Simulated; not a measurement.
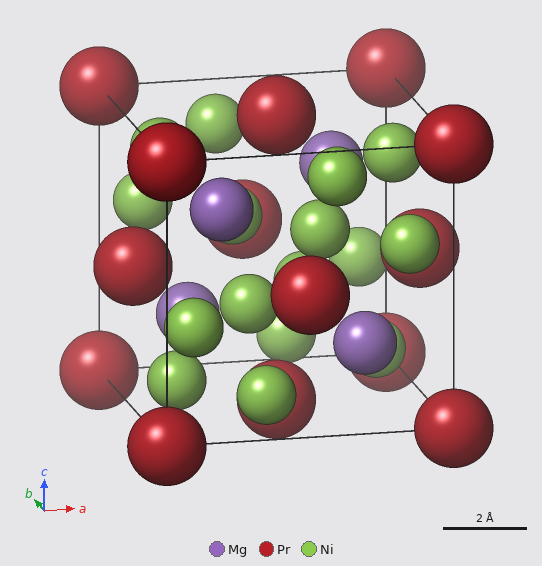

This spheres-only model is shown from a general direction. The parallelepiped is the drawn cell (a repeat of the simulation cell). Cell: a = 7.121 Å, b = 7.121 Å, c = 7.121 Å, α = 90.00°, β = 90.00°, γ = 90.00°.

- The formula is PrMgNi4.
- Within 0.01 Å the space group is F-43m (No. 216), face-centred cubic.
- Cell content: 4 Pr, 4 Mg, 16 Ni, that is 4 formula units.

Origin of the cell: a structure listed in the Materials Project. Earlier steps of the study, as a rule a relaxation of our own, may have changed the cell and positions, so they can lie some per cent off the listed ones. It was run through an electronic-structure code as a DFT input.

Run time: the PBE+U single point behind this (6 atoms in its input) took 16 s of wall time on 4 threads of Arm Neoverse V1, with a peak memory of 0.69 GiB. The host was shared, and the program was a development build.
